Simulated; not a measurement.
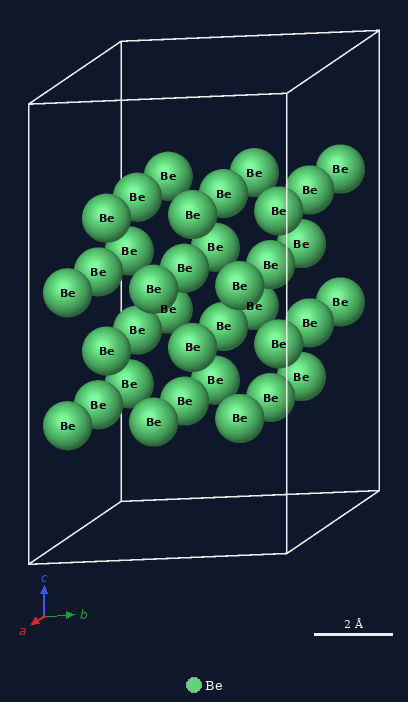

Figure 1. The structure as given in the input (spheres-only view of the 3 × 3 repeat of the cell, with the vacuum cut short, seen slightly off an axis). An atom can appear more than once, as a periodic image.

# Run report: Be, geometry relaxation (part 1 of 2)

Be (slab, 4 atoms in the cell), computed with DFT PBE, scalar-relativistic, plane waves, PAW, no spin polarisation.

The structure derives from an entry of the Crystallography Open Database. The input holds or restrains some coordinates.

What the program printed
```
Engine: dft, aarch64-unknown-linux-gnu
Pseudopotentials: kind: paw
Pseudopotential: Be, paw, valence charge 2, recommended cutoff 420 eV (normal), Be.paw
Functional definition: PBE
  parameter kappa = 0.804
  parameter beta = 0.06672455060314922
  exchange = pbe_x(kappa = kappa, mu = beta*pi^2/3)
  correlation = pbe_c(beta = beta)
Crystal: 4 atoms, lattice volume = 85.798 Å³
Basis set: ecut = 420 eV, 1685 PW (Γ), exchange–correlation on 32×32×270 points (8 copies of the dense FFT grid, shifted against one another)
Bands: 8, of which v1, the nominal top of the filled ones, is band 4 counted from 1 (3 counted from 0)
Symmetry: 6 space group operations
k-points: 27 of 225 (time reversal used)
Non-local potential: Be, projectors of the file, l = 0: 2, l = 1: 2, l = 2: 1
PAW form: soft (Blöchl's): semilocal exchange-correlation on the pseudo side does not see the compensation charge
PAW one-centre angular grid: Be, 110 points (default); XC on 64 Gauss nodes
Initial density: superposition of atomic densities (neutral atoms: chi_scale 0, normalization atom), corrected by the library's trained network
Initial wavefunctions: pseudopotential atomic-orbital guess
Functional: x = pbe(κ = 0.804, μ = 0.2195149727645171), c = pbe(β = 0.06672455060314922)
SCF iter   1: F=—  HF=-370.045037 eV  |F-HF|=—  |Δ(HF+E_count)|=         —  Δρ=3.10e-3  dr2=4.99e-2  ethr=1.77e-3  p=0.000 e·Å  D=3.11e-14 V/Å  ΔV_dip=-0.00 eV  dr2_dipole=5.30e-11  V_vac-E_F(+/−)=5.40/5.40 eV  ⟨swp⟩=9.1  Hψ=2593  notcnv=0
efield: sawtooth ramp at fractional position 0.9800 (placed from the atoms, in the widest stretch of the axis that holds none; the zero of the levels goes with the place), width 0.0400; the density the first Hamiltonian is built on has a dipole p = 0.000 e·Å; the dipole correction subtracts the counter field D = 3.11e-14 V/Å, which shifts the + side's vacuum level by -0.00 eV against the − side's; the planar-averaged density in the ramp window peaks in size at 1.1e-5 e/Å³
preconditioner: auto → LDOS  [metal: Δε(μ)=0.109 eV  Ē_g=8.266 eV  σ=0.100 eV  W_gap=0.48  n_scr=10 (ndim 8)  ℏωp=11.3 eV  f_vac=0.496  D(μ)=2.29/eV (n_scr^D=12)  β→1.0]
SCF iter   2: F=—  HF=-370.040936 eV  |F-HF|=—  |Δ(HF+E_count)|=   4.10e-3  Δρ=1.84e-3  dr2=1.70e-2  ethr=6.23e-4  p=-0.000 e·Å  D=-1.59e-6 V/Å  ΔV_dip=0.00 eV  dr2_dipole=3.50e-11  V_vac-E_F(+/−)=5.37/5.37 eV  ⟨swp⟩=1.9  Hψ=478  notcnv=0
SCF iter   3: F=—  HF=-370.039637 eV  |F-HF|=—  |Δ(HF+E_count)|=   1.30e-3  Δρ=9.95e-4  dr2=5.56e-3  ethr=2.13e-4  p=0.000 e·Å  D=4.76e-7 V/Å  ΔV_dip=-0.00 eV  dr2_dipole=8.90e-12  V_vac-E_F(+/−)=5.34/5.34 eV  ⟨swp⟩=2.1  Hψ=287  notcnv=0
SCF iter   4: F=—  HF=-370.038857 eV  |F-HF|=—  |Δ(HF+E_count)|=   7.81e-4  Δρ=2.38e-4  dr2=9.79e-5  ethr=6.96e-5  p=0.000 e·Å  D=1.06e-6 V/Å  ΔV_dip=-0.00 eV  dr2_dipole=7.97e-12  V_vac-E_F(+/−)=5.33/5.33 eV  ⟨swp⟩=1.9  Hψ=266  notcnv=0
iter 5 did not close the SCF: its close was put off for the readings that it lacked (scf_convergence_deferred on its scf_iter line)
SCF iter   5: F=-370.038907 eV  HF=-370.038906 eV  |F-HF|=8.43e-7  |Δ(HF+E_count)|=   4.91e-5  Δρ=3.68e-5  dr2=6.53e-7  ethr=1.22e-6  p=-0.000 e·Å  D=-4.43e-8 V/Å  ΔV_dip=0.00 eV  dr2_dipole=3.68e-13  V_vac-E_F(+/−)=5.33/5.33 eV  ⟨swp⟩=2.4  Hψ=383  notcnv=0
SCF iter   6: F=-370.038907 eV  HF=-370.038907 eV  |F-HF|=6.05e-8  |Δ(HF+E_count)|=   9.40e-7  Δρ=7.40e-6  dr2=8.06e-8  ethr=8.17e-9  p=0.000 e·Å  D=3.95e-8 V/Å  ΔV_dip=-0.00 eV  dr2_dipole=3.43e-12  V_vac-E_F(+/−)=5.33/5.33 eV  ⟨swp⟩=5.3  Hψ=1518  notcnv=0
SCF 1 converged in 6 iterations: F = -370.038907 eV  dr2 = 8.06e-8
  greatest PAW one-centre occupation: 0.374 electrons in one spin orbital (limit 2), on the Be atom at site 1 (counted from 0), in its partial waves of l = 0
relax step   1: F+E_penalty+E_count = -370.03890668 eV  Δ(F+E_penalty+E_count) = +0.000e0 eV  max|allowed force component| = 2.062e-1 eV/Å  Δτ_max = 0.0000 Å  (6 SCF iters, dr2 threshold 2.25e-5 eV, accepted)
Initial density: handed on by an earlier stage of this run
Initial wavefunctions: those handed on with the density
iter 1 solved again at ethr=4.52e-4 eV; its pass at ethr=3.10e-3 eV (dr2=3.62e-2 eV) is discarded
SCF iter   1: F=—  HF=-370.048368 eV  |F-HF|=—  |Δ(HF+E_count)|=         —  Δρ=2.07e-3  dr2=3.11e-2  ethr=4.52e-4  p=0.000 e·Å  D=3.10e-8 V/Å  ΔV_dip=-0.00 eV  dr2_dipole=6.45e-4  V_vac-E_F(+/−)=5.31/5.31 eV  ⟨swp⟩=1.8  Hψ=1418  notcnv=0  defer=3
efield: sawtooth ramp at fractional position 0.9800 (handed on by an earlier solve), width 0.0400; the density the first Hamiltonian is built on has a dipole p = 0.000 e·Å; the dipole correction subtracts the counter field D = 3.10e-8 V/Å, which shifts the + side's vacuum level by -0.00 eV against the − side's; the planar-averaged density in the ramp window peaks in size at 3.3e-7 e/Å³
preconditioner: auto → LDOS  [metal: Δε(μ)=0.051 eV  Ē_g=8.228 eV  σ=0.100 eV  W_gap=0.27  n_scr=10 (ndim 8)  ℏωp=11.3 eV  f_vac=0.489  D(μ)=2.74/eV (n_scr^D=14)  β→1.0]
SCF iter   2: F=—  HF=-370.045339 eV  |F-HF|=—  |Δ(HF+E_count)|=   3.03e-3  Δρ=1.20e-3  dr2=5.58e-3  ethr=3.88e-4  p=-0.000 e·Å  D=-6.56e-4 V/Å  ΔV_dip=0.01 eV  dr2_dipole=3.68e-4  V_vac-E_F(+/−)=5.36/5.35 eV  ⟨swp⟩=2.0  Hψ=289  notcnv=0  defer=3
SCF iter   3: F=—  HF=-370.045060 eV  |F-HF|=—  |Δ(HF+E_count)|=   2.78e-4  Δρ=5.71e-4  dr2=2.30e-3  ethr=6.98e-5  p=0.000 e·Å  D=4.52e-4 V/Å  ΔV_dip=-0.01 eV  dr2_dipole=6.58e-6  V_vac-E_F(+/−)=5.34/5.35 eV  ⟨swp⟩=1.9  Hψ=297  notcnv=0  defer=3
SCF iter   4: F=—  HF=-370.044862 eV  |F-HF|=—  |Δ(HF+E_count)|=   1.98e-4  Δρ=3.35e-4  dr2=7.82e-4  ethr=2.87e-5  p=0.000 e·Å  D=5.25e-4 V/Å  ΔV_dip=-0.01 eV  dr2_dipole=2.13e-6  V_vac-E_F(+/−)=5.35/5.36 eV  ⟨swp⟩=1.4  Hψ=239  notcnv=0  defer=3
SCF iter   5: F=—  HF=-370.044789 eV  |F-HF|=—  |Δ(HF+E_count)|=   7.23e-5  Δρ=7.34e-5  dr2=3.86e-5  ethr=9.78e-6  p=0.000 e·Å  D=6.14e-4 V/Å  ΔV_dip=-0.01 eV  dr2_dipole=3.36e-6  V_vac-E_F(+/−)=5.35/5.36 eV  ⟨swp⟩=1.5  Hψ=242  notcnv=0  defer=3
iter 6 did not close the SCF: its close was put off until two iterations running show no level that it waits for move by more than its bar (scf_convergence_deferred on its scf_iter line)
SCF iter   6: F=-370.044791 eV  HF=-370.044793 eV  |F-HF|=1.93e-6  |Δ(HF+E_count)|=   3.26e-6  Δρ=1.64e-5  dr2=1.68e-6  ethr=3.32e-8  p=0.000 e·Å  D=5.78e-4 V/Å  ΔV_dip=-0.01 eV  dr2_dipole=7.30e-7  V_vac-E_F(+/−)=5.35/5.36 eV  ⟨swp⟩=8.0  Hψ=1650  notcnv=0
SCF iter   7: F=-370.044792 eV  HF=-370.044793 eV  |F-HF|=6.02e-7  |Δ(HF+E_count)|=   1.79e-7  Δρ=7.21e-6  dr2=5.51e-7  ethr=2.10e-8  p=0.000 e·Å  D=4.96e-4 V/Å  ΔV_dip=-0.01 eV  dr2_dipole=1.62e-7  V_vac-E_F(+/−)=5.35/5.36 eV  ⟨swp⟩=4.2  Hψ=966  notcnv=0
SCF 2 converged in 7 iterations: F = -370.044792 eV  dr2 = 5.51e-7
  greatest PAW one-centre occupation: 0.373 electrons in one spin orbital (limit 2), on the Be atom at site 1 (counted from 0), in its partial waves of l = 0
relax step   2: F+E_penalty+E_count = -370.04479219 eV  Δ(F+E_penalty+E_count) = -5.886e-3 eV  max|allowed force component| = 1.288e-1 eV/Å  Δτ_max = 0.0419 Å  (7 SCF iters, dr2 threshold 2.66e-6 eV, accepted)
iter 1 solved again at ethr=1.32e-3 eV; its pass at ethr=3.10e-3 eV (dr2=1.06e-1 eV) is discarded
SCF iter   1: F=—  HF=-370.061377 eV  |F-HF|=—  |Δ(HF+E_count)|=         —  Δρ=3.81e-3  dr2=1.06e-1  ethr=1.32e-3  p=0.000 e·Å  D=4.96e-4 V/Å  ΔV_dip=-0.01 eV  dr2_dipole=2.81e-6  V_vac-E_F(+/−)=5.30/5.31 eV  ⟨swp⟩=1.1  Hψ=1813  notcnv=0  defer=1
efield: sawtooth ramp at fractional position 0.9800 (handed on by an earlier solve), width 0.0400; the density the first Hamiltonian is built on has a dipole p = 0.000 e·Å; the dipole correction subtracts the counter field D = 4.96e-4 V/Å, which shifts the + side's vacuum level by -0.01 eV against the − side's; the planar-averaged density in the ramp window peaks in size at 3.5e-7 e/Å³
preconditioner: auto → LDOS  [metal: Δε(μ)=0.014 eV  Ē_g=8.174 eV  σ=0.100 eV  W_gap=0.08  n_scr=10 (ndim 8)  ℏωp=11.3 eV  f_vac=0.489  D(μ)=2.24/eV (n_scr^D=12)  β→1.0]
SCF iter   2: F=—  HF=-370.050670 eV  |F-HF|=—  |Δ(HF+E_count)|=   1.07e-2  Δρ=1.91e-3  dr2=9.67e-3  ethr=1.32e-3  p=-0.001 e·Å  D=-1.47e-3 V/Å  ΔV_dip=0.03 eV  dr2_dipole=4.94e-5  V_vac-E_F(+/−)=5.44/5.41 eV  ⟨swp⟩=2.5  Hψ=319  notcnv=0  defer=1
SCF iter   3: F=—  HF=-370.049791 eV  |F-HF|=—  |Δ(HF+E_count)|=   8.79e-4  Δρ=8.08e-4  dr2=4.07e-3  ethr=1.21e-4  p=0.001 e·Å  D=1.21e-3 V/Å  ΔV_dip=-0.02 eV  dr2_dipole=2.54e-5  V_vac-E_F(+/−)=5.38/5.40 eV  ⟨swp⟩=2.4  Hψ=343  notcnv=0  defer=2
SCF iter   4: F=—  HF=-370.049418 eV  |F-HF|=—  |Δ(HF+E_count)|=   3.73e-4  Δρ=2.42e-4  dr2=3.04e-4  ethr=5.09e-5  p=0.001 e·Å  D=1.55e-3 V/Å  ΔV_dip=-0.03 eV  dr2_dipole=2.51e-5  V_vac-E_F(+/−)=5.39/5.42 eV  ⟨swp⟩=1.7  Hψ=250  notcnv=0  defer=2
SCF iter   5: F=—  HF=-370.049361 eV  |F-HF|=—  |Δ(HF+E_count)|=   5.67e-5  Δρ=8.64e-5  dr2=3.42e-5  ethr=3.79e-6  p=0.001 e·Å  D=1.68e-3 V/Å  ΔV_dip=-0.03 eV  dr2_dipole=1.42e-5  V_vac-E_F(+/−)=5.38/5.41 eV  ⟨swp⟩=2.3  Hψ=294  notcnv=0  defer=3
SCF iter   6: F=—  HF=-370.049367 eV  |F-HF|=—  |Δ(HF+E_count)|=   5.66e-6  Δρ=2.89e-5  dr2=8.21e-6  ethr=4.28e-7  p=0.001 e·Å  D=1.71e-3 V/Å  ΔV_dip=-0.03 eV  dr2_dipole=3.74e-6  V_vac-E_F(+/−)=5.38/5.41 eV  ⟨swp⟩=1.4  Hψ=254  notcnv=0  defer=3
SCF iter   7: F=-370.049367 eV  HF=-370.049367 eV  |F-HF|=1.98e-7  |Δ(HF+E_count)|=   1.71e-7  Δρ=1.15e-5  dr2=3.87e-7  ethr=1.30e-8  p=0.001 e·Å  D=1.72e-3 V/Å  ΔV_dip=-0.03 eV  dr2_dipole=1.42e-7  V_vac-E_F(+/−)=5.38/5.41 eV  ⟨swp⟩=7.0  Hψ=1421  notcnv=0
SCF 3 converged in 7 iterations: F = -370.049367 eV  dr2 = 3.87e-7
  greatest PAW one-centre occupation: 0.371 electrons in one spin orbital (limit 2), on the Be atom at site 1 (counted from 0), in its partial waves of l = 0
relax step   3: F+E_penalty+E_count = -370.04936663 eV  Δ(F+E_penalty+E_count) = -4.574e-3 eV  max|allowed force component| = 1.327e-2 eV/Å  Δτ_max = 0.0840 Å  (7 SCF iters, dr2 threshold 1.04e-6 eV, accepted)
iter 1 solved again at ethr=4.49e-9 eV; its pass at ethr=3.10e-3 eV (dr2=3.59e-7 eV) is discarded
SCF iter   1: F=—  HF=-370.049415 eV  |F-HF|=—  |Δ(HF+E_count)|=         —  Δρ=1.15e-5  dr2=3.59e-7  ethr=4.49e-9  p=0.001 e·Å  D=1.72e-3 V/Å  ΔV_dip=-0.03 eV  dr2_dipole=1.30e-7  V_vac-E_F(+/−)=5.38/5.41 eV  ⟨swp⟩=1.0  Hψ=1080  notcnv=0
efield: sawtooth ramp at fractional position 0.9800 (handed on by an earlier solve), width 0.0400; the density the first Hamiltonian is built on has a dipole p = 0.001 e·Å; the dipole correction subtracts the counter field D = 1.72e-3 V/Å, which shifts the + side's vacuum level by -0.03 eV against the − side's; the planar-averaged density in the ramp window peaks in size at 4.9e-7 e/Å³
preconditioner: auto → LDOS  [metal: Δε(μ)=0.031 eV  Ē_g=8.202 eV  σ=0.100 eV  W_gap=0.17  n_scr=10 (ndim 8)  ℏωp=11.3 eV  f_vac=0.489  D(μ)=2.57/eV (n_scr^D=14)  β→1.0]
SCF iter   2: F=—  HF=-370.049367 eV  |F-HF|=—  |Δ(HF+E_count)|=   4.78e-5  Δρ=5.18e-6  dr2=1.30e-7  ethr=4.49e-9  p=0.001 e·Å  D=1.74e-3 V/Å  ΔV_dip=-0.03 eV  dr2_dipole=4.62e-8  V_vac-E_F(+/−)=5.38/5.41 eV  ⟨swp⟩=2.3  Hψ=320  notcnv=0
SCF iter   3: F=-370.049367 eV  HF=-370.049367 eV  |F-HF|=6.05e-10  |Δ(HF+E_count)|=   2.75e-8  Δρ=2.38e-6  dr2=1.84e-8  ethr=1.25e-9  p=0.001 e·Å  D=1.74e-3 V/Å  ΔV_dip=-0.03 eV  dr2_dipole=8.62e-10  V_vac-E_F(+/−)=5.38/5.41 eV  ⟨swp⟩=6.1  Hψ=965  notcnv=0
SCF 4 converged in 3 iterations: F = -370.049367 eV  dr2 = 1.84e-8
relax step   4: F+E_penalty+E_count = -370.04936704 eV  Δ(F+E_penalty+E_count) = -4.115e-7 eV  max|allowed force component| = 1.338e-2 eV/Å  Δτ_max = 0.0000 Å  (3 SCF iters, accepted)
```

A run of the PBE relaxation behind this (4 atoms in its input) took 2.7 s on 4 threads of AMD EPYC 7R13 (Zen 3), with a peak memory of 0.42 GiB. Launch command: `dft run input.yaml --threads 4 --pin off --max-ram 12288MiB --backend cpu --events-out ev --progress --plain --runs-dir out`. The host was shared, so the time is rough. The program was a development build.
